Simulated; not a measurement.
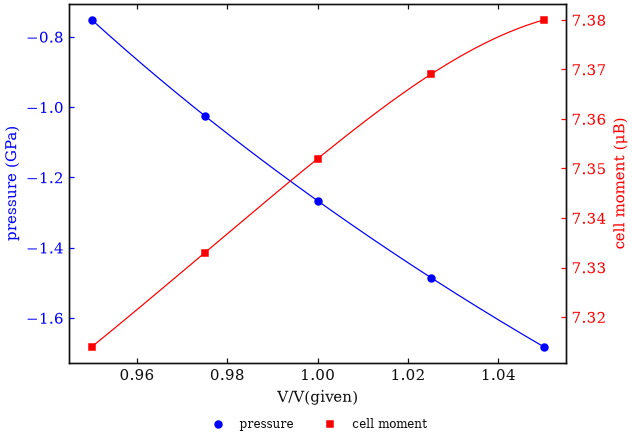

Caption: Pressure and cell moment against V/V(given) for Eu, space group Im-3m (No. 229).

V(given) is 47.13 Å³/atom.

The pressure falls from −0.752 GPa at V/V(given) 0.950 to −1.682 GPa at 1.050. The cell moment rises from 7.314 μB at V/V(given) 0.950 to 7.380 μB at 1.050.

How it was computed, with an electronic-structure code: periodic Kohn-Sham DFT of a crystal at fixed atoms, scaled to the stated factor times the given cell; pressure positive in compression. Level: PBE, collinear spin. The state reached is ferromagnetic.

method frozen-core PAW; relativity scalar; k mesh 13×13×13; occupations Fermi–Dirac; smearing width 0.05 eV; wave cutoff 420 eV; PAW set soft_2.

Cell as given: a = 3.941 Å, b = 3.941 Å, c = 3.941 Å, α = 109.47°, β = 109.47°, γ = 109.47°; 1 atom.

Caveats: no spin-orbit coupling on heavy atoms; open f shell, the state may not be the lowest; the volumes run don't bracket the minimum of the energy, so any equilibrium value is extrapolated.

Run times: 5 timed runs behind this took 6.4 to 12 s of wall time each (median 7.8 s), on one thread (processor not recorded). The program was a development build.
